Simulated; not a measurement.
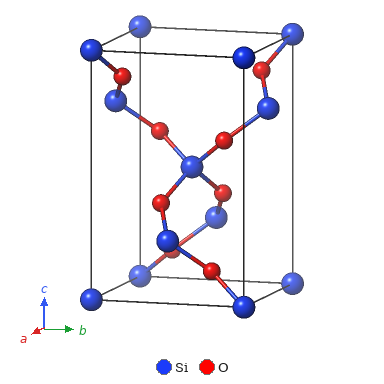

System: SiO₂, space group I-42d (No. 122). The picture shows the conventional cell.

Starting cell:
```xyz
6
Lattice="-2.3741 2.3741 3.7440 2.3741 -2.3741 3.7440 2.3741 2.3741 -3.7440" Properties=species:S:1:pos:R:3 pbc="T T T"
Si    0.0000    0.0000    0.0000
Si    0.0000    2.3741    1.8720
O     1.1870    2.9600    2.8080
O     0.5859    1.1870    0.9360
O    -1.1870    1.7882    2.8080
O    -0.5859    3.5612    0.9360
```

Method: periodic Kohn-Sham DFT of a crystal at fixed atoms, scaled to the stated factor times the given cell; pressure positive in compression. Level: PBEsol.

- method: all-electron PAW
- relativity: scalar
- k mesh: 7×7×7
- occupations: Fermi–Dirac
- smearing width: 0.03 eV
- nucleus: Gaussian

V(given) is 14.07 Å³/atom.

Predict the pressure and largest field gradient Vzz against V/V(given). The V/V(given) takes the values 0.94, 0.96, 0.99, 1.04.

The pressure falls from 12.9 GPa at V/V(given) 0.94 to −5.2 GPa at 1.04, and changes sign near 1.01. The largest field gradient Vzz rises from 7.580 1e21 V/m² at V/V(given) 0.94 to 9.094 1e21 V/m² at 1.04.

| V/V(given) | pressure (GPa) | largest field gradient Vzz (1e21 V/m²) |
| --- | --- | --- |
| 0.94 | 12.9 | 7.580 |
| 0.96 | 8.6 | 7.899 |
| 0.99 | 2.8 | 8.363 |
| 1.04 | −5.2 | 9.094 |

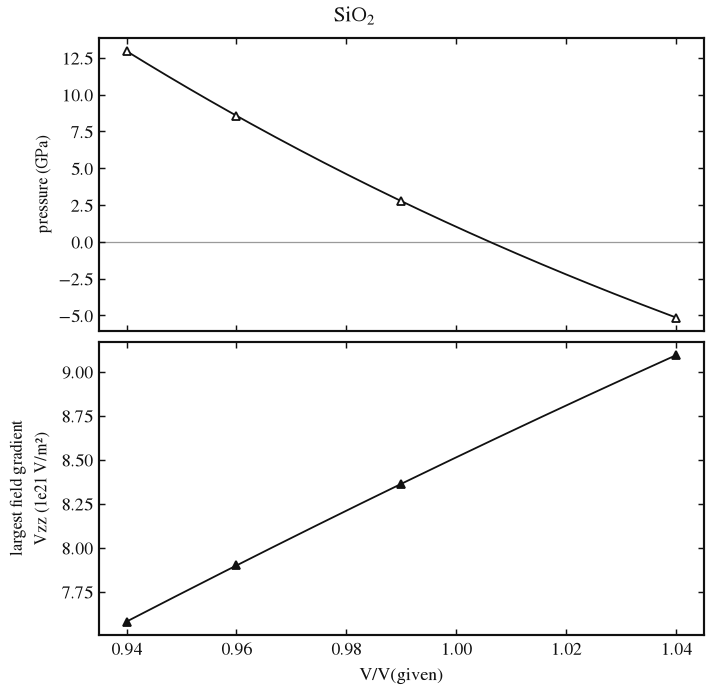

Limits of the calculation: the atomic fractions, and in a volume scan the shape, are frozen while scaling, which makes layered, chain and framework solids too stiff.

Timing: 4 timed runs behind this (inputs of 6 atoms) needed 23 to 25 s of wall time each, on 2 threads of Arm Neoverse V2. Launch command: `dft run input.yaml --threads 2 --pin off --max-ram 8192MiB --backend cpu --events-out ev --progress --plain --runs-dir out`. The hosts were shared, and the program was a development build.
